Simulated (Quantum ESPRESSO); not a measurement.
## CdTe: 7 runs along one coordinate

System: CdTe (F-43m, 2 atoms in the cell).
Method: Kohn-Sham DFT of a periodic cell, LDA, GBRV 1.5 LDA, no spin polarisation (Quantum ESPRESSO 7.5).

The 7 runs differ only in the geometry, by an even scaling of the cell at fixed fractional positions. The structure derives from an entry of the Crystallography Open Database.

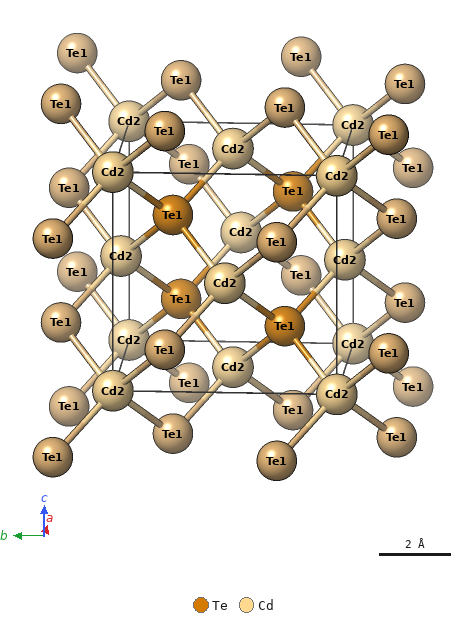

Figure 1. The structure of run 4 (ball-and-stick view of the cell 4 times as large as that of the calculation, set on its symmetry axes, seen at an oblique angle; neighbours outside the cell are drawn fainter; atoms are numbered from 1 in the order of the input). An atom can appear more than once, as a periodic image.

### Input of run 4
```
&CONTROL
  calculation = 'scf'
  prefix = 'pwscf'
  outdir = './tmp'
  pseudo_dir = './pseudo'
  tstress = .true.
  disk_io = 'nowf'
/
&SYSTEM
  ibrav = 0
  nat = 2
  ntyp = 2
  ecutwfc = 45
  ecutrho = 360
  nbnd = 15
  occupations = 'smearing'
  smearing = 'fd'
  degauss = 0.00367493
/
&ELECTRONS
  conv_thr = 4d-10
  electron_maxstep = 120
  mixing_beta = 0.5
/
ATOMIC_SPECIES
Te   127.6000 te_lda_v1.uspp.F.UPF
Cd   112.4140 cd_lda_v1.uspp.F.UPF
CELL_PARAMETERS angstrom
   0.0000000000    3.2050000000    3.2050000000
   3.2050000000    0.0000000000    3.2050000000
   3.2050000000    3.2050000000    0.0000000000
ATOMIC_POSITIONS crystal
Te     0.7500000000    0.7500000000    0.7500000000
Cd     0.0000000000    0.0000000000    0.0000000000
K_POINTS automatic
7 7 7 0 0 0
```

Command:
```bash
OMP_NUM_THREADS=1 mpirun -n 2 pw.x -nk 2 -in pw.in > pw.out
```

Run 6 differs from it as follows:
```diff
-   0.0000000000    3.2050000000    3.2050000000
-   3.2050000000    0.0000000000    3.2050000000
-   3.2050000000    3.2050000000    0.0000000000
+   0.0000000000    3.2471758892    3.2471758892
+   3.2471758892    0.0000000000    3.2471758892
+   3.2471758892    3.2471758892    0.0000000000
```

### Results, with one run withheld

| run | volume per atom (Å³) | free energy per atom, from the lowest run given (meV) | pressure (GPa) | gap on the mesh (eV) |
| --- | --- | --- | --- | --- |
| 1 | 30.947 | 24.22 | 3.78 | 0.79 |
| 2 | 31.605 | 11.33 | 2.49 | 0.72 |
| 3 | 32.263 | 3.46 | 1.34 | 0.66 |
| 4 | 32.922 | 0.00 | 0.31 | 0.60 |
| 5 | 33.580 | 0.52 | −0.60 | 0.54 |
| 6 | 34.239 | ? | ? | ? |
| 7 | 34.897 | 11.76 | −2.13 | 0.43 |

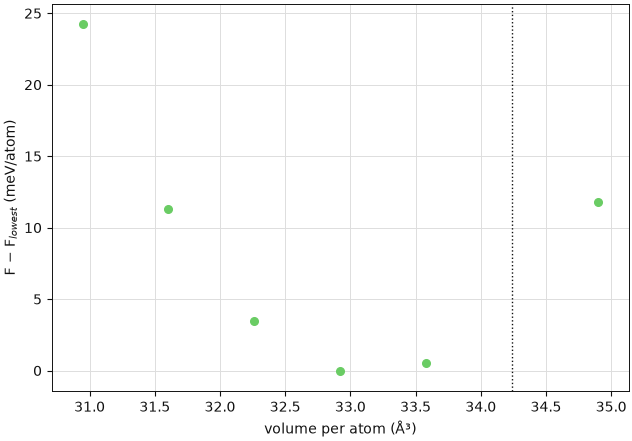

Figure 2. Free energy per atom of the runs given; the dotted line marks run 6.

Fit the runs given and predict run 6.

A cubic polynomial in V^(−2/3) (the Birch–Murnaghan form), fitted to the 6 runs given, misses them by at most 0.01 meV per atom. With x = V^(−2/3) − 0.09787 Å⁻², it reads F = 0.8691 + 2274.6 x + 1.1684e+06 x² + 4.9199e+06 x³ (meV per atom). At run 6 it gives 4.57 meV per atom, and the run itself gives 4.55. The slope of the fit gives a pressure −dF/dV of −1.38 GPa there, and the run prints −1.40 GPa. The fit has its minimum at 33.157 Å³ per atom, where V d²F/dV² gives 46.5 GPa: the bulk modulus at this level, since symmetry fixes the shape and the positions. The gap on the mesh goes, without turning, from 0.79 eV in run 1 to 0.43 eV in run 7; run 6 has 0.48 eV. These are gaps of this functional on this mesh, which can miss the band edges; they aren't the measured gap.

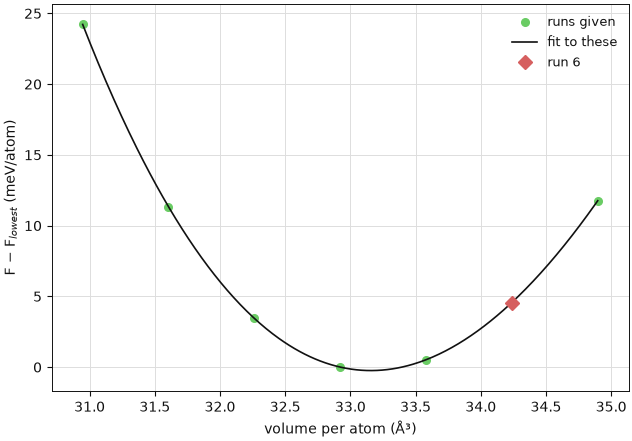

Figure 3. The fit and the withheld run.

### Some lines of the output (run 6)
```
[...]
     number of k points=    20  Fermi-Dirac smearing, width (Ry)=  0.0037
     total energy              =    -141.08810364 Ry
     total energy              =    -141.11111877 Ry
     total energy              =    -141.11189691 Ry
     total energy              =    -141.11195426 Ry
     total energy              =    -141.11199546 Ry
     total energy              =    -141.11199643 Ry
     total energy              =    -141.11199645 Ry
     total energy              =    -141.11199647 Ry
     the Fermi energy is     5.0405 ev
!    total energy              =    -141.11199648 Ry
     The total energy is F=E-TS. E is the sum of the following terms:
     Computing stress (Cartesian axis) and pressure
          total   stress  (Ry/bohr**3)                   (kbar)     P=      -14.03
```

Notes on the run: negative rho.

Timing: 7 timed runs behind this (LDA single point; inputs of 2 atoms) took 6.7 to 8.9 s of wall time each (median 7.7 s), on 2 MPI ranks of Intel Xeon 6975P-C (Granite Rapids). The hosts were shared with other jobs, which can slow a run.
